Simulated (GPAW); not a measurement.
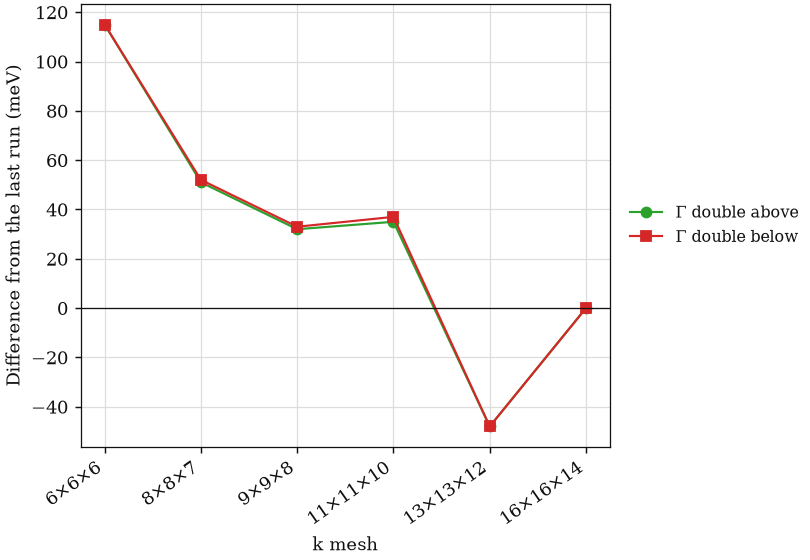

Levels of hcp N, space group P6_3/mmc, 2 atoms in the cell (a = 2.519 Å, c = 2.446 Å (hexagonal axes)), a metal, as the k mesh is raised at fixed smearing. Each is counted from the Fermi level of its run and named by k point, degeneracy (spin aside) and its side in the last run. Method: PBE, GPAW PAW data sets (gpaw-data 1.2.1), no spin polarisation, no spin-orbit coupling, 800 eV cutoff, Fermi-Dirac smearing of 0.05 eV (GPAW).

### How do these levels converge with the mesh?

They move together: their mean lies up to 115 meV from that of the last run, and each level follows the mean within 1 meV. So it is mostly the Fermi level that moves: it is fixed by counting states on the mesh. The last step, from 13×13×12 to 16×16×14, still moves them by up to 48 meV.

| k mesh | Γ double above (eV) | Γ double below (eV) |
| --- | --- | --- |
| 6×6×6 | 2.909 | −2.273 |
| 8×8×7 | 2.845 | −2.336 |
| 9×9×8 | 2.826 | −2.355 |
| 11×11×10 | 2.829 | −2.351 |
| 13×13×12 | 2.746 | −2.436 |
| 16×16×14 | 2.794 | −2.388 |

The real solid is made of molecules; this cell is a model form.

Cost: 6 timed runs behind this took 6.2 to 54 s of wall time each (median 17 s), on one thread of Arm Neoverse V1. The hosts were shared, so the times are rough.
